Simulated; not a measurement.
# From Ru to Co

System: Ru (P6₃/mmc, 2 atoms in the cell).
Method of the first run: DFT r2SCAN, scalar-relativistic, plane waves, PAW, no spin polarisation.
System of the second run: Co (2 atoms in the cell).

On the first run: The structure was made by swapping elements on the sites of another compound; it need not be a known phase. On the second run: The structure was made by swapping elements on the sites of another compound; it need not be a known phase. It belongs to a series of runs on one base structure; here: Rh -> Co on all its sites, cell and atoms relaxed. Text and figures count atoms from 1; the logs count them from 0 in places.

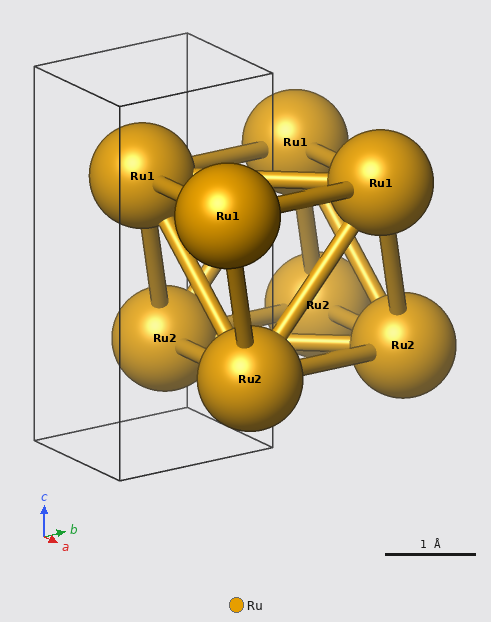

Fig. 1: The input geometry (ball-and-stick view of the cell of the calculation, repeated 2 × 2 × 1, seen slightly off an axis; atoms are numbered from 1 in the order of the input). Near neighbours in the crystal (not all of them lie inside the picture): Ru has 12 Ru at 2.64 to 2.71 Å.

**The input, the first run**
```yaml
crystal:
  lattice:
    - [2.7054028628, 0.0, 0.0]
    - [-1.3527014314, 2.3429476066, 0.0]
    - [0.0, 0.0, 4.2617985196]
  atoms:
    - { symbol: Ru, position: [0.6666666667, 0.3333333333, 0.75] }
    - { symbol: Ru, position: [0.3333333333, 0.6666666667, 0.25] }
basis:
  ecutwfc: 500
kpoints:
  mp_grid: { grid: [18, 18, 10] }
hamiltonian:
  xc: r2scan
scf:
  occupations: { method: gaussian, width: 0.1 }
output:
  forces: true
  stress: true
  eigenvalues: true
relax:
  adjacent_minimum: "off"
  f_tol: 0.01
  max_steps: 60
  cell: { stress_tol: 0.1 }
```

Launched with:
```bash
dft run input.yaml --threads 1 --pin off --max-ram 2560MiB --backend cpu --events-out ev --progress --plain --runs-dir out
```

Hardware: 1 thread of Arm Neoverse V2, 24 GiB of memory available, shared host.

**Output, shortened to warnings, some set-up lines, iterations and results (the first run)**
```
Basis set: ecut = 500 eV, 687 PW (Γ), exchange–correlation on 80×80×128 points (64 copies of the dense FFT grid, shifted against one another)
Symmetry: 24 space group operations
k-points: 222 of 3240
Initial density: superposition of atomic densities (neutral atoms: chi_scale 0, normalization atom), corrected by the library's trained network
[...]
SCF iter   1: F=—  HF=-11781.388569 eV  |F-HF|=—  |Δ(HF+E_count)|=         —  Δρ=1.10e-2  dr2=9.66e-3  dr2_τ=1.41e-2  ethr=1.77e-3  ⟨swp⟩=4.9  Hψ=17888  notcnv=0
SCF iter   2: F=—  HF=-11781.410533 eV  |F-HF|=—  |Δ(HF+E_count)|=   2.20e-2  Δρ=6.10e-3  dr2=2.50e-3  dr2_τ=1.99e-4  ethr=3.02e-5  ⟨swp⟩=2.0  Hψ=10160  notcnv=0  defer=30
SCF iter   3: F=—  HF=-11781.413663 eV  |F-HF|=—  |Δ(HF+E_count)|=   3.13e-3  Δρ=1.19e-3  dr2=2.28e-4  dr2_τ=4.22e-5  ethr=7.81e-6  ⟨swp⟩=2.0  Hψ=6177  notcnv=0  defer=31
SCF iter   4: F=—  HF=-11781.413777 eV  |F-HF|=—  |Δ(HF+E_count)|=   1.14e-4  Δρ=2.76e-4  dr2=1.02e-5  dr2_τ=1.91e-6  ethr=7.13e-7  ⟨swp⟩=2.1  Hψ=7349  notcnv=0  defer=31
SCF iter   5: F=—  HF=-11781.413809 eV  |F-HF|=—  |Δ(HF+E_count)|=   3.22e-5  Δρ=7.21e-5  dr2=4.22e-7  dr2_τ=1.22e-7  ethr=3.18e-8  ⟨swp⟩=2.0  Hψ=7915  notcnv=0  defer=31
[... 17 lines ...]
SCF iter   2: F=—  HF=-11781.413964 eV  |F-HF|=—  |Δ(HF+E_count)|=   8.30e-7  Δρ=5.75e-6  dr2=3.82e-9  dr2_τ=2.98e-9  ethr=3.18e-10  ⟨swp⟩=2.5  Hψ=7997  notcnv=0
SCF iter   3: F=—  HF=-11781.413964 eV  |F-HF|=—  |Δ(HF+E_count)|=   2.27e-9  Δρ=2.56e-6  dr2=7.27e-10  dr2_τ=2.49e-10  ethr=1.19e-11  ⟨swp⟩=2.3  Hψ=7072  notcnv=0
SCF iter   4: F=-11781.413964 eV  HF=-11781.413964 eV  |F-HF|=3.27e-11  |Δ(HF+E_count)|=  5.71e-10  Δρ=7.29e-7  dr2=4.25e-11  dr2_τ=1.96e-11  ethr=1.00e-12  ⟨swp⟩=3.0  …
SCF 4 converged in 4 iterations: F = -11781.413964 eV  dr2 = 4.25e-11
relax step   4: F+E_penalty+E_count = -11781.41396428 eV  Δ(F+E_penalty+E_count) = +1.815e-5 eV  max|allowed force component| = 9.252e-17 eV/Å  Δτ_max = 0.0000 Å  P = +0.001 …
basis re-selected at this cell: Δ(F+E_penalty+E_count) = +1.815e-5 eV, ΔP = -0.000 GPa vs the last step (what re-selecting the basis moved, of the pressure what is left beyond the Pulay correction that the steps carried, after the strain that the cell walked since its last selection, with what the …
SCF converged after 4 iterations
Free energy (F): -11781.413964 eV
Harris-Foulkes:  -11781.413964 eV  (|F-HF|=3.27e-11)
Internal energy: -11781.405150 eV  (E = F + TS)
E sigma→0 (E₀):  -11781.409557 eV
Entropy (-TS):   -0.008814 eV (-4.407 meV/atom)
Fermi energy:    23.568500 eV
--- Per-component energies (eV) ---
  E_band       = -132.751510
  E_kinetic    = 1028.722390
  E_local      = -2500.177014  (includes V_loc(G=0)·N_el)
  E_nonlocal   = 685.636077
  E_hartree    = 803.158721
  E_xc         = -368.678417
  E_vxc        = -534.136507  (∫ρ·V_xc dr)
  E_paw        = -6957.739966  (= ΣΔE_a)
  E_vpaw       = -456.701816  (= ΣTr[D̂ρ^β])
  E_aug_tail   = 0.000200  (compensation charges beyond the density's cutoff)
  E_vtau       = 37.587583  (kinetic-family band-sum trace: ∫τ·v_τ [+ j·A + Jᵃ·Aᵃ] dr)
  E_ewald      = -4471.705230
  E_core_change = -0.621911  (= ΣΔE_core)
  E_smearing   = -0.008814  (= −TS)
  E_closure    = 0.000000  (closes the sum)
  Σ components = -11781.413964   (vs F -11781.413964, Δ=0.00e0)
--- Forces (eV/Å), atoms counted from 1 ---
  atom   1  Ru    -0.00000000    -0.00000000     0.00000000
  atom   2  Ru     0.00000000     0.00000000    -0.00000000
  max |Σ_I F_I| component: 9.25e-18 eV/Å
--- Stress (GPa, compression-positive) ---
       -0.002500       0.000000       0.000000
        0.000000      -0.002500       0.000000
        0.000000       0.000000       0.008538
  P = ⅓ Tr σ = 0.0012 GPa (0.012 kbar)
--- Relaxed structure (3 steps of the walk, 3 accepted, 1 SCFs on fresh bases) ---
  F+E_penalty+E_count = -11781.41396428 eV   max|allowed force component| = 9.252e-17 eV/Å   (the final SCF, on the basis selected at the relaxed cell)
  cell:  # Å, volume = 26.9793 Å³
    - [2.7023858486409664, -2.963639162159699e-32, 3.1835967562262388e-34]
    - [-1.3511929243204832, 2.3403347957506457, -5.892254085503347e-35]
    - [5.015093363510407e-34, 1.8236703140037844e-34, 4.265852106491621]
  atoms:
    - { symbol: Ru, position: [0.6666666666666665, 0.33333333333333326, 0.75] }
[...]
```

The input of the second run differs as follows (lines with − go, lines with + come):
```diff
-    - [2.7054028628, 0.0, 0.0]
-    - [-1.3527014314, 2.3429476066, 0.0]
-    - [0.0, 0.0, 4.2617985196]
+    - [2.4943520863, 0.0, 0.0]
+    - [-1.2471760431, 2.1601722727, 0.0]
+    - [0.0, 0.0, 4.0119874198]
-    - { symbol: Ru, position: [0.6666666667, 0.3333333333, 0.75] }
-    - { symbol: Ru, position: [0.3333333333, 0.6666666667, 0.25] }
+    - { symbol: Co, position: [0.6666666667, 0.3333333333, 0.75], spin: 2.07 }
+    - { symbol: Co, position: [0.3333333333, 0.6666666667, 0.25], spin: 2.07 }
+  populations: true
+magnetization:
+  spin_polarized: true
```

How does the second run compare with the first run?

The total energies belong to different systems, so their difference says nothing on which is more stable or more accurate. The volume per atom goes from 13.49 to 10.64 Å³. With spin allowed, the absolute moment of the cell comes to 4.14 μB. The SCF takes 55 iterations over all geometry steps against 19. On the same kind of shared host the second run took about 3.5 times as long. The two runs start from different initial densities, which also moves the count.

**Output, shortened to warnings, some set-up lines, iterations and results (the second run)**
```
Basis set: ecut = 500 eV, 549 PW (Γ), exchange–correlation on 80×80×120 points (64 copies of the dense FFT grid, shifted against one another)
Symmetry: 24 space group operations
k-points: 222 of 3240
Initial density: superposition of atomic densities (chi_scale 0.1, normalization cell)
[...]
SCF iter   1: F=—  HF=-10262.177098 eV  |F-HF|=—  |Δ(HF+E_count)|=         —  Δρ=1.02e-1 (↑2.49e-2 ↓1.02e-1)  dr2=2.03e0  dr2_τ=1.70e-2  dr2_m=3.17e-1  M=3.849 μB ∫|m|=4.094 …
SCF iter   2: F=—  HF=-10261.779961 eV  |F-HF|=—  |Δ(HF+E_count)|=   3.97e-1  Δρ=2.38e-2 (↑8.70e-3 ↓2.38e-2)  dr2=1.37e-1  dr2_τ=1.78e-2  dr2_m=2.45e-2  M=3.746 μB ∫|m|=4.240 …
SCF iter   3: F=—  HF=-10262.315267 eV  |F-HF|=—  |Δ(HF+E_count)|=         —  Δρ=8.50e-3 (↑6.79e-3 ↓8.50e-3)  dr2=1.33e-2  dr2_τ=8.05e-4  dr2_m=4.44e-4  M=3.672 μB ∫|m|=4.285 …
SCF iter   4: F=—  HF=-10262.618799 eV  |F-HF|=—  |Δ(HF+E_count)|=   3.04e-1  Δρ=7.78e-3 (↑5.37e-3 ↓7.78e-3)  dr2=1.22e-2  dr2_τ=4.52e-4  dr2_m=4.61e-4  M=3.643 μB ∫|m|=4.271 …
SCF iter   5: F=—  HF=-10262.752689 eV  |F-HF|=—  |Δ(HF+E_count)|=   1.34e-1  Δρ=6.76e-3 (↑4.30e-3 ↓6.76e-3)  dr2=9.99e-3  dr2_τ=3.31e-4  dr2_m=4.09e-4  M=3.629 μB ∫|m|=4.260 …
[... 55 lines ...]
SCF iter   9: F=—  HF=-10263.058691 eV  |F-HF|=—  |Δ(HF+E_count)|=   6.43e-9  Δρ=3.25e-7 (↑1.44e-7 ↓3.25e-7)  dr2=1.01e-11  dr2_τ=1.31e-13  dr2_m=6.52e-12  M=3.519 μB …
SCF iter  10: F=—  HF=-10263.058691 eV  |F-HF|=—  |Δ(HF+E_count)|=  2.40e-10  Δρ=9.90e-8 (↑8.34e-8 ↓9.90e-8)  dr2=9.53e-13  dr2_τ=4.09e-14  dr2_m=1.23e-13  M=3.519 μB …
SCF iter  11: F=-10263.058691 eV  HF=-10263.058691 eV  |F-HF|=5.46e-12  |Δ(HF+E_count)|=  2.36e-11  Δρ=7.78e-8 (↑5.46e-8 ↓7.78e-8)  dr2=9.06e-13  dr2_τ=1.45e-14  …
SCF 5 converged in 11 iterations: F = -10263.058691 eV  dr2 = 9.06e-13
relax step   5: F+E_penalty+E_count = -10263.05869117 eV  Δ(F+E_penalty+E_count) = +2.938e-4 eV  max|allowed force component| = 6.476e-17 eV/Å  Δτ_max = 0.0000 Å  P = -0.011 …
basis re-selected at this cell: Δ(F+E_penalty+E_count) = +2.938e-4 eV, ΔP = -0.016 GPa vs the last step (what re-selecting the basis moved, of the pressure what is left beyond the Pulay correction that the steps carried, after the strain that the cell walked since its last selection, with what the …
SCF converged after 11 iterations
Stability not checked: this state was not tested for a lower state beside it, because the mixer in use, unlike msr1, does not test its closes by its own steps (another_mixer; see scf.mixing.algorithm and scf.lower_state_search)
Magnetization: 3.5193 μB (18.7596 up, 15.2404 down)
Absolute magnetization: 4.1424 μB (∫|ρ↑−ρ↓|, with the PAW one-centre terms)
Spin contamination: 0.1341 ħ² per cell (⟨S²⟩ above its minimum at these occupations)
Per-site moments (μB) at R_I (Å): [(1.89618374773715, 1.0163634803625516), (1.8961837477371497, 1.0163634803625516)]
Free energy (F): -10263.058691 eV
Harris-Foulkes:  -10263.058691 eV  (|F-HF|=5.46e-12)
Internal energy: -10263.050485 eV  (E = F + TS)
E sigma→0 (E₀):  -10263.054588 eV
Entropy (-TS):   -0.008206 eV (-4.103 meV/atom)
Fermi energy:    19.193171 eV
--- Per-component energies (eV) ---
  E_band       = -524.187377
  E_kinetic    = 909.112947
  E_local      = -5610.231577  (includes V_loc(G=0)·N_el)
  E_nonlocal   = 911.879648
  E_hartree    = 2355.268526
  E_xc         = -315.713319
  E_vxc        = -460.553452  (∫ρ·V_xc dr)
  E_paw        = -3047.390493  (= ΣΔE_a)
  E_vpaw       = -1014.420379  (= ΣTr[D̂ρ^β])
  E_aug_tail   = 0.000074  (compensation charges beyond the density's cutoff)
  E_vtau       = 29.488378  (kinetic-family band-sum trace: ∫τ·v_τ [+ j·A + Jᵃ·Aᵃ] dr)
  E_ewald      = -5465.385879
  E_core_change = -0.590412  (= ΣΔE_core)
  E_smearing   = -0.008206  (= −TS)
  E_closure    = 0.000000  (closes the sum)
  Σ components = -10263.058691   (vs F -10263.058691, Δ=0.00e0)
--- Forces (eV/Å), atoms counted from 1 ---
  atom   1  Co    -0.00000000    -0.00000000    -0.00000000
  atom   2  Co     0.00000000     0.00000000     0.00000000
  max |Σ_I F_I| component: 4.63e-18 eV/Å
--- Stress (GPa, compression-positive) ---
       -0.020223      -0.000000      -0.000000
       -0.000000      -0.020223      -0.000000
       -0.000000      -0.000000       0.008134
  P = ⅓ Tr σ = -0.0108 GPa (-0.108 kbar)
[...]
```

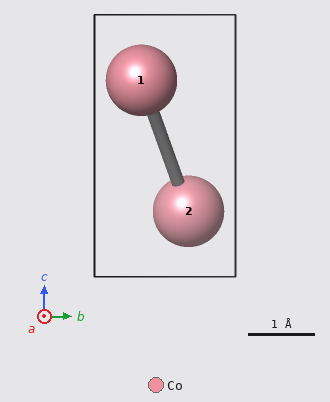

Fig. 2: The input structure of the second run (ball-and-stick view of the cell of the calculation, along the a axis; atoms are numbered from 1 in the order of the input).

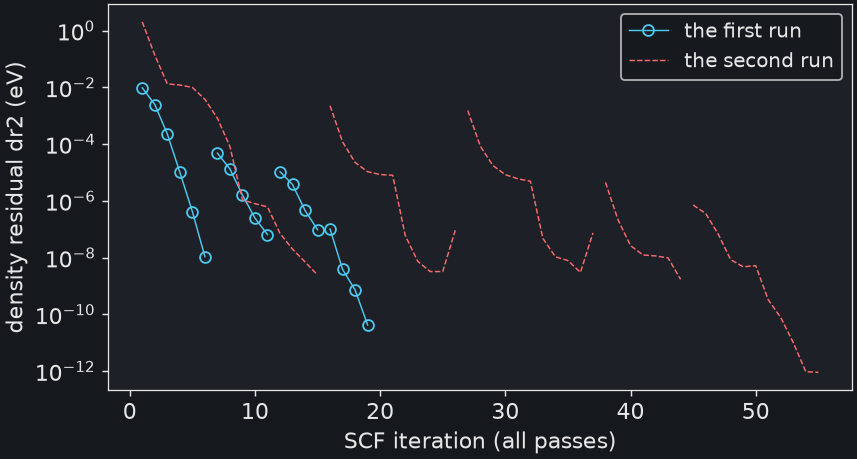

Fig. 3: Convergence of the two runs: density residual dr2 against the SCF iteration. A break in a curve parts two SCF passes. The first run takes 19 iterations in all, and the second run takes 55.

**The two runs side by side**

| quantity | the first run | the second run |
| --- | --- | --- |
| outcome | converged | converged |
| free energy per atom (eV) | −5890.7070 | −5131.5293 |
| energy per atom, smearing taken to zero (eV) | −5890.7048 | −5131.5273 |
| gap on the mesh (eV) | 0.00 | 0.00 |
| pressure (GPa) | 0.00 | −0.01 |
| volume per atom (Å³) | 13.49 | 10.64 |
| largest force (eV/Å) | 0.000 | 0.000 |
| SCF iterations | 19 | 55 |
| irreducible k-points | 222 | 222 |
| net moment of the cell (μB) | – | 3.52 |
| absolute moment of the cell (μB) | – | 4.14 |
| wall time (shared host) | 42 s | 2.4 min |

For the second run: The electronic state found may not be the lowest one.
